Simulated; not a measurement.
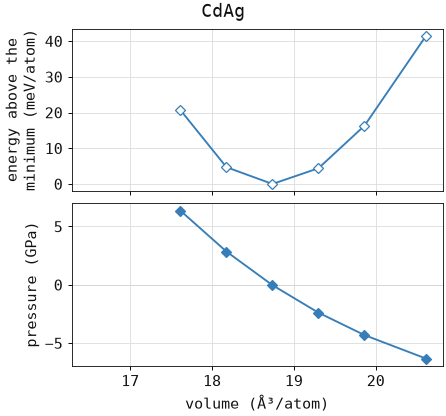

The figure shows the energy above the minimum and pressure against volume for CdAg, space group Pm-3m (No. 221).

Cell as given: a = 3.346 Å, b = 3.346 Å, c = 3.346 Å, α = 90.00°, β = 90.00°, γ = 90.00°; 2 atoms.

Computed with an electronic-structure code: third-order Birch-Murnaghan fit to density functional energies at scaled volumes of the given relaxed cell, shape and atoms relaxed at each volume (as far as symmetry leaves them free); energies count from the fitted minimum; plane waves with PAW datasets, Γ-centred k mesh. Level: r2SCAN, no spin polarisation.

wave cutoff 500 eV; k mesh 12×12×12; occupations Gaussian; smearing width 0.1 eV.

The points at volume 16.489 Å³/atom and 17.051 Å³/atom are left out of the plot. What values does the calculation give there?

```csv
volume (Å³/atom),energy above the minimum (meV/atom),pressure (GPa)
16.489,96.4,15.83
17.051,50.3,10.63
```

Wall times with 2 atoms in the input, where recorded: r2SCAN single point (7 runs), 5.8 to 8.4 s each; r2SCAN cell relaxation, 35 s. They ran on one thread of Arm Neoverse V2. Each time covers all that its run computed. The hosts were shared, and the program was a development build.
